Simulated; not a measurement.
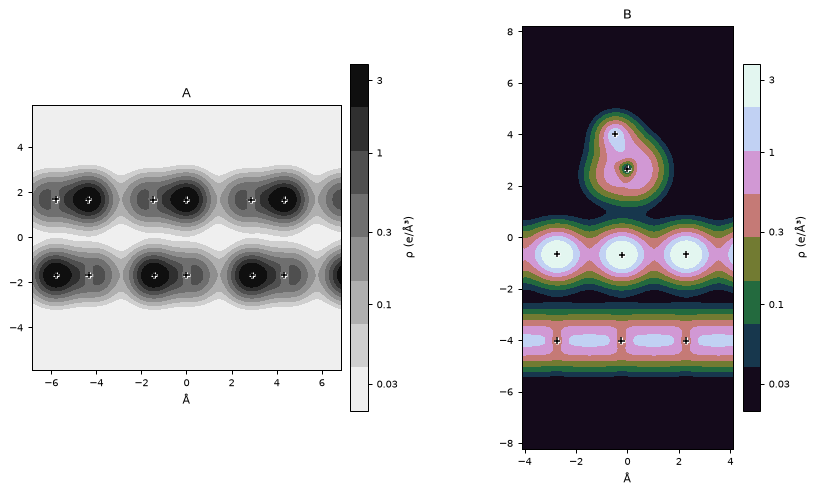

The valence electron density of 2 systems, each on a plane through atoms (crosses mark nuclei in the plane).

All numbers below come from an electronic-structure code, DFT PBE+D3(BJ), scalar-relativistic, plane waves, PAW.

System 1: BN (slab), the (110) plane of the calculation cell, a cut from vacuum to vacuum. 

System 2: B18PH3N18 (slab), the (11̄0) plane of the calculation cell, a cut from vacuum to vacuum. 

Question: Which map belongs to which system?

Answer: Panel A is system 1, BN: the plane holds B and N. B–N (1.45 Å): ρ at the midpoint is about 1.8 e/Å³. Panel B is system 2, B18PH3N18: the plane holds B, N, P and H. P–H (1.43 Å): ρ at the midpoint is about 1 e/Å³.

Of two timed runs behind this (inputs of 36 to 40 atoms), the shorter took 28 s of wall time and the longer 10 min, on 4 threads of Arm Neoverse V1. The hosts were shared, so the times are rough. The program was a development build.
